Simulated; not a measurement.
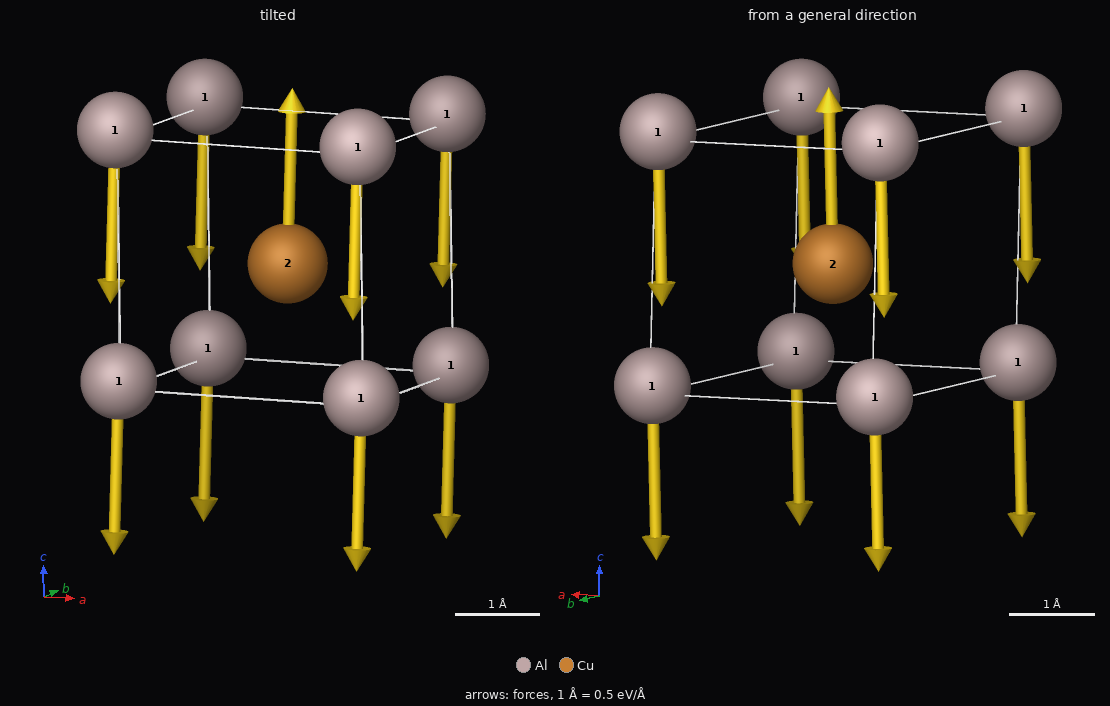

Structure drawing (spheres-only), viewed slightly off an axis and from a general direction. The box is the simulation cell; atoms on or close to its faces, edges and corners are drawn wherever they repeat. The arrows are the computed forces on the atoms.

System: AlCu. Level of theory: DFT PBEsol, scalar-relativistic, plane waves, PAW. Settings were a cutoff energy of 420 eV, a 12×12×12 sampling of the Brillouin zone, Gaussian smearing of 0.1 eV, no spin polarisation.

**Is the structure at rest?**

No. The atoms still feel forces of up to about 0.83 eV/Å, far above a usual threshold of 0.01 to 0.03 eV/Å.

**Find the atom with the largest force.**

Al1 and Cu2, about 0.83 eV/Å.

It goes back to a structure listed in the Materials Project. The cell was then strained or its atoms displaced on purpose. A calculation with the program used it as input.

Timing: the PBEsol single point behind this (2 atoms in its input) took 13 s on one thread (processor not recorded). The program was a development build.
